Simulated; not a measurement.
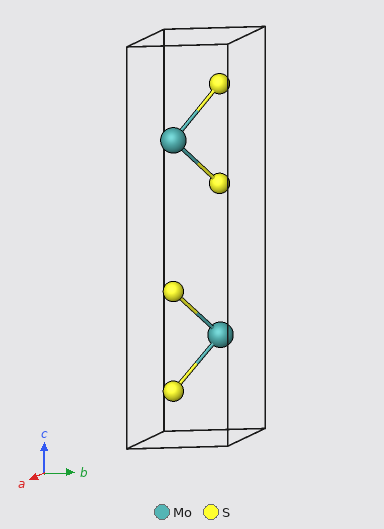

View slightly off an axis, drawn as a ball-and-stick model. The unit cell is drawn as a box.

Unit-cell dimensions: a = 3.141 Å, b = 3.141 Å, c = 12.579 Å, α = 90.00°, β = 90.00°, γ = 120.00°.

Bonding distances used: Mo–S up to 2.99 Å (cut-off distances).

**What is the formula unit?**

MoS$_{2}$. The cell holds 2 Mo, 4 S, counting shared atoms by their share.

**Describe the connectivity.**

The bonds build MoS2 layers parallel to (001).

**Name the symmetric structure of which this is a distorted version.**

Strictly the space group is Pm (No. 6, within 0.01 Å). It is a distorted form of a primitive hexagonal structure, space group P6_3/mmc (No. 194) within 0.25 Å: 2H molybdenite (MoS₂) type.

Provenance: a structure as deposited in the Crystallography Open Database. The cell was then strained or its atoms displaced on purpose. It went into a calculation with the program.

At this level of theory the cell isn't at rest (force components up to 0.9 eV/Å), so its distances can differ from those at equilibrium, the more so the softer the solid.

The PBEsol single point behind this (6 atoms in its input) took 29 s of wall time on one thread of Intel Xeon Platinum 8488C (Sapphire Rapids), with a peak memory of 0.67 GiB. The host was shared, so the time is rough. The program was a development build.
